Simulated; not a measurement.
The coordinates of a crystal:

```cif
data_structure
_symmetry_space_group_name_H-M 'P 1'
_symmetry_Int_Tables_number 1
_cell_length_a 5.0212
_cell_length_b 8.6417
_cell_length_c 5.3656
_cell_angle_alpha 90.000
_cell_angle_beta 108.346
_cell_angle_gamma 90.000
_cell_volume 220.99
loop_
_atom_site_label
_atom_site_type_symbol
_atom_site_fract_x
_atom_site_fract_y
_atom_site_fract_z
_atom_site_occupancy
W1 W 0.33763 0.33156 0.00859 1
W2 W 0.32285 0.00000 0.98406 1
W3 W 0.33763 0.66844 0.00859 1
W4 W 0.50854 0.00000 0.52287 1
N1 N 0.90711 0.00000 0.75020 1
N2 N 0.42129 0.16712 0.74774 1
N3 N 0.42129 0.83288 0.74774 1
N4 N 0.57726 0.15792 0.25000 1
N5 N 0.09649 0.00000 0.25221 1
N6 N 0.57726 0.84208 0.25000 1
W5 W 0.83763 0.83156 0.00859 1
W6 W 0.82285 0.50000 0.98406 1
W7 W 0.83763 0.16844 0.00859 1
W8 W 0.00854 0.50000 0.52287 1
N7 N 0.40711 0.50000 0.75020 1
N8 N 0.92129 0.66712 0.74774 1
N9 N 0.92129 0.33288 0.74774 1
N10 N 0.07726 0.65792 0.25000 1
N11 N 0.59649 0.50000 0.25221 1
N12 N 0.07726 0.34208 0.25000 1
```

Q: What crystal do these data define?

A: The formula is W2N3. The lattice is base-centred monoclinic and the space group Cm (No. 8). It has 20 atoms to the cell (8 W, 12 N). Neighbours within bonding distance: W 10 to 14 (mean 12.5) and N 4.

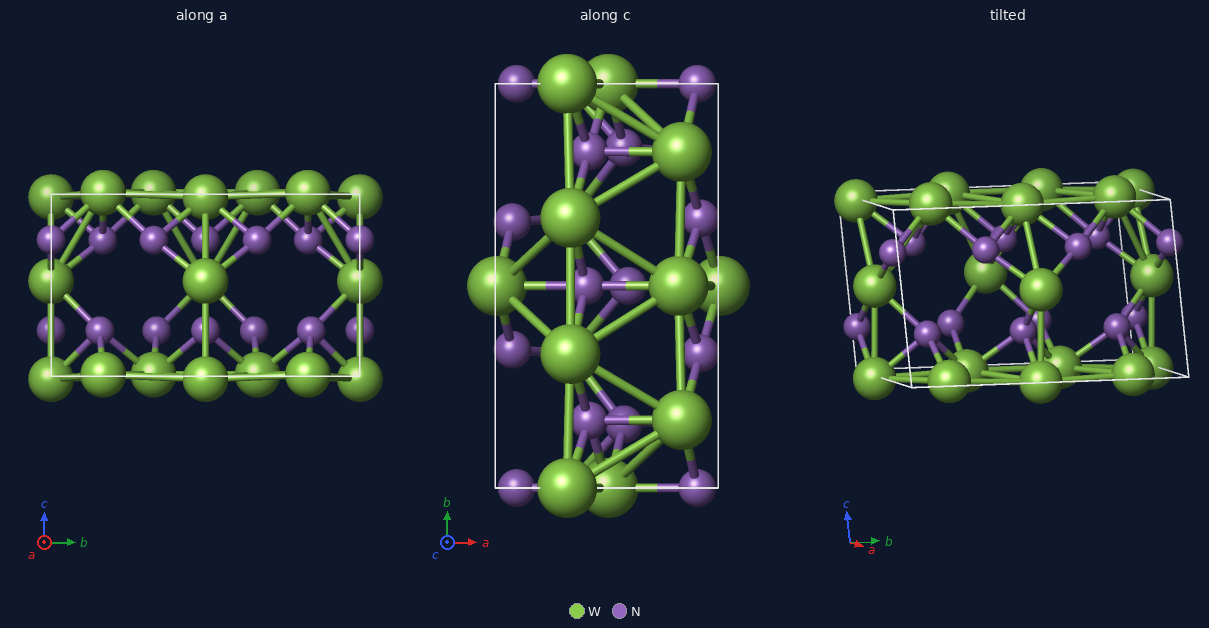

We look at a ball-and-stick model of the crystal along the a axis, along the c axis and slightly off an axis. The conventional unit cell is outlined; an atom on or near a face, edge or corner is repeated at each equivalent position.

Provenance: a structure listed in the Materials Project. Earlier steps of the study, as a rule a relaxation of our own, may have changed the cell and positions, so they can lie some per cent off the listed ones. The program was used for an electronic-structure calculation on it.

Time and hardware: the PBE single point behind this (20 atoms in its input) took 3.7 min of wall time on 2 threads of Intel Xeon at 2.5 GHz (Skylake/Cascade Lake), with a peak memory of 1.7 GiB. Command: `dft run input.yaml --threads 2 --pin off --max-ram 5120MiB --backend cpu --events-out ev --progress --plain --runs-dir out`. The host was shared, so the time is rough. The program was a development build.
